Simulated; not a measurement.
## PtS₂: 5 runs along one coordinate

System: PtS₂ (P-3m1, 3 atoms in the cell).
Method: Kohn-Sham DFT of a periodic cell, PBE, built-in PAW, no spin polarisation.

The 5 runs differ only in the geometry, by a strain of the cell at fixed fractional positions. Against run 3, the strain is εxx = η and εyy = η. The structure derives from an entry of the Crystallography Open Database.

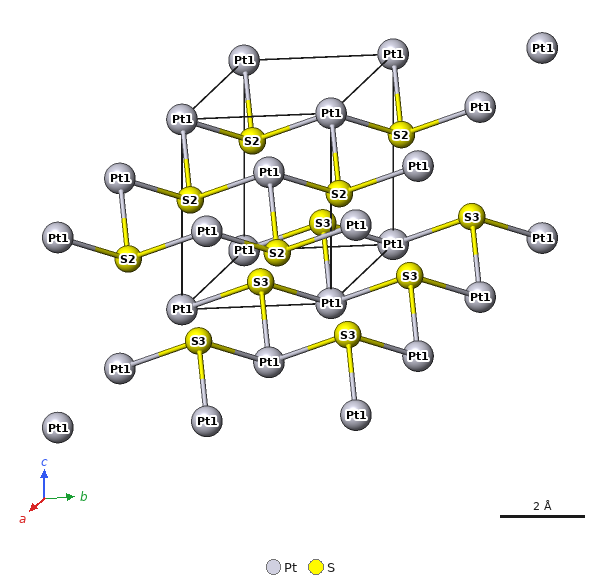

Figure 1. The structure of run 3 (ball-and-stick view of the cell of the calculation, repeated 3 × 2 × 1, seen at an oblique angle; atoms are numbered from 1 in the order of the input). An atom can appear more than once, as a periodic image.

**Input of run 3**
```yaml
crystal:
  lattice:
    - [3.578632, 0.0, 0.0]
    - [-1.789316, 3.0991862228, 0.0]
    - [0.0, 0.0, 5.0388]
  atoms:
    - { symbol: Pt, position: [0.0, 0.0, 0.0] }
    - { symbol: S, position: [0.6666666667, 0.3333333333, 0.773] }
    - { symbol: S, position: [0.3333333333, 0.6666666667, 0.227] }
hamiltonian:
  xc: pbe
  pseudopotentials: { kind: paw }
kpoints:
  mp_grid: { grid: [7, 7, 5] }
scf:
  occupations: { method: fermi_dirac, width: 0.05 }
output:
  forces: true
  stress: true
  eigenvalues: true
```

Command:
```bash
dft run input.yaml --threads 2 --pin off --max-ram 5632MiB --backend cpu --events-out ev --progress --plain --runs-dir out
```

Lattice vectors (Å) and fractional positions of run 3:
```
   3.578632    0.000000    0.000000
  -1.789316    3.099186    0.000000
   0.000000    0.000000    5.038800
Pt  0.000000  0.000000  0.000000
S   0.666667  0.333333  0.773000
S   0.333333  0.666667  0.227000
```

Run 4 differs from it as follows:
```diff
-    - [3.578632, 0.0, 0.0]
-    - [-1.789316, 3.0991862228, 0.0]
+    - [3.614064, 0.0, 0.0]
+    - [-1.807032, 3.1298712349, 0.0]
```

**Results, with one run withheld**

```csv
run,strain parameter η (%),"free energy per atom, from the lowest run given (meV)",pressure (GPa),gap on the mesh (eV)
1,−2.9703,112.78,20.63,0.99
2,−1.9802,67.94,15.89,0.93
3,0.0000,12.11,7.76,0.83
4,0.9901,?,?,?
5,2.9703,0.00,−1.55,0.68
```

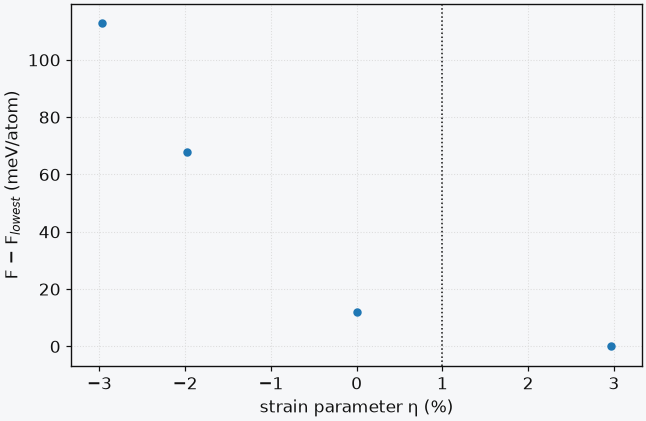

Figure 2. Free energy per atom of the runs given; the dotted line marks run 4.

Fit the runs given and predict run 4.

A quadratic polynomial in the coordinate, fitted to the 4 runs given, misses them by at most 0.89 meV per atom. With x = η + 0.4950, it reads F = 22.204 − 23.887 x + 5.0523 x² (meV per atom). At run 4 it gives −2.13 meV per atom, and the run itself gives −0.68. The fit has its minimum at η = 1.8690 %. The fit misses that run by 1.45 meV per atom. The gap on the mesh goes, without turning, from 0.99 eV in run 1 to 0.68 eV in run 5; run 4 has 0.78 eV. These are gaps of this functional on this mesh, which can miss the band edges; they aren't the measured gap.

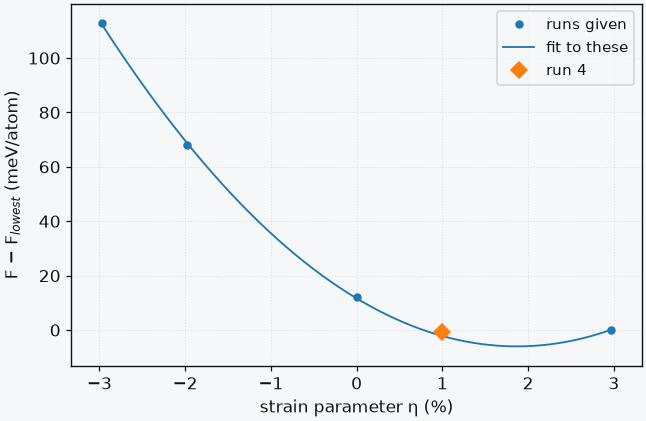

Figure 3. The fit and the withheld run.

**Output, shortened to warnings, some set-up lines, iterations and results (run 4)**
```
Basis set: ecut = 420 eV, 1109 PW (Γ), exchange–correlation on 50×50×72 points (8 copies of the dense FFT grid, shifted against one another)
Symmetry: 12 space group operations
k-points: 32 of 245
Initial density: superposition of atomic densities (neutral atoms: chi_scale 0, normalization atom), corrected by the library's trained network
[...]
SCF iter   1: F=—  HF=-14328.162159 eV  |F-HF|=—  |Δ(HF+E_count)|=         —  Δρ=3.15e-3  dr2=5.61e-3  ethr=1.77e-3  ⟨swp⟩=5.5  Hψ=3066  notcnv=0
SCF iter   2: F=—  HF=-14328.162214 eV  |F-HF|=—  |Δ(HF+E_count)|=   5.46e-5  Δρ=1.64e-3  dr2=1.96e-3  ethr=1.87e-5  ⟨swp⟩=2.1  Hψ=1047  notcnv=0
SCF iter   3: F=—  HF=-14328.162246 eV  |F-HF|=—  |Δ(HF+E_count)|=   3.21e-5  Δρ=4.87e-4  dr2=1.64e-4  ethr=6.52e-6  ⟨swp⟩=2.0  Hψ=974  notcnv=0
SCF iter   4: F=—  HF=-14328.162231 eV  |F-HF|=—  |Δ(HF+E_count)|=   1.49e-5  Δρ=1.91e-4  dr2=2.12e-5  ethr=5.46e-7  ⟨swp⟩=2.8  Hψ=943  notcnv=0
SCF iter   5: F=—  HF=-14328.162297 eV  |F-HF|=—  |Δ(HF+E_count)|=   6.58e-5  Δρ=6.36e-5  dr2=4.08e-6  ethr=7.06e-8  ⟨swp⟩=2.0  Hψ=884  notcnv=0
SCF iter   6: F=—  HF=-14328.162297 eV  |F-HF|=—  |Δ(HF+E_count)|=   6.23e-7  Δρ=2.62e-5  dr2=5.76e-7  ethr=1.36e-8  ⟨swp⟩=2.0  Hψ=885  notcnv=0
SCF iter   7: F=-14328.162298 eV  HF=-14328.162298 eV  |F-HF|=1.53e-8  |Δ(HF+E_count)|=   1.76e-7  Δρ=3.41e-6  dr2=6.52e-9  ethr=3.33e-10  ⟨swp⟩=6.0  Hψ=2852  notcnv=0
SCF 1 converged in 7 iterations: F = -14328.162298 eV  dr2 = 6.52e-9
SCF converged after 7 iterations
Free energy (F): -14328.162298 eV
Harris-Foulkes:  -14328.162298 eV  (|F-HF|=1.53e-8)
Internal energy: -14328.162269 eV  (E = F + TS)
E sigma→0 (E₀):  -14328.162284 eV
Entropy (-TS):   -0.000028 eV (-0.009 meV/atom)
Fermi energy:    10.657410 eV
--- Per-component energies (eV) ---
  E_band       = -335.526358
  E_kinetic    = 851.215556
  E_local      = -3153.172865  (includes V_loc(G=0)·N_el)
  E_nonlocal   = 255.109450
  E_hartree    = 1243.641270
  E_xc         = -456.371368
  E_vxc        = -478.262453  (∫ρ·V_xc dr)
  E_paw        = -10653.888816  (= ΣΔE_a)
  E_vpaw       = -297.695975  (= ΣTr[D̂ρ^β])
  E_aug_tail   = 0.000184  (compensation charges beyond the density's cutoff)
  E_ewald      = -2414.695680
  E_smearing   = -0.000028  (= −TS)
  E_closure    = 0.000000  (closes the sum)
  Σ components = -14328.162298   (vs F -14328.162298, Δ=0.00e0)
--- Forces (eV/Å), atoms counted from 1 ---
  atom   1  Pt     0.00000000     0.00000000     0.00000000
  atom   2  S     -0.00000000     0.00000000    -0.69024142
  atom   3  S      0.00000000    -0.00000000     0.69024142
  max |Σ_I F_I| component: 2.31e-18 eV/Å
--- Stress (GPa, compression-positive) ---
        3.505210       0.000000       0.000000
        0.000000       3.505210       0.000000
        0.000000       0.000000       5.926012
  P = ⅓ Tr σ = 4.3121 GPa (43.121 kbar)
```

Notes: Spin–orbit coupling is left out, which matters for Pt.

Run times: 5 timed runs behind this (PBE single point; inputs of 3 atoms) took 1 to 1.1 s of wall time each (median 1.1 s), on 2 threads of Arm Neoverse V1. The hosts were shared, so the times are rough. The program was a development build.
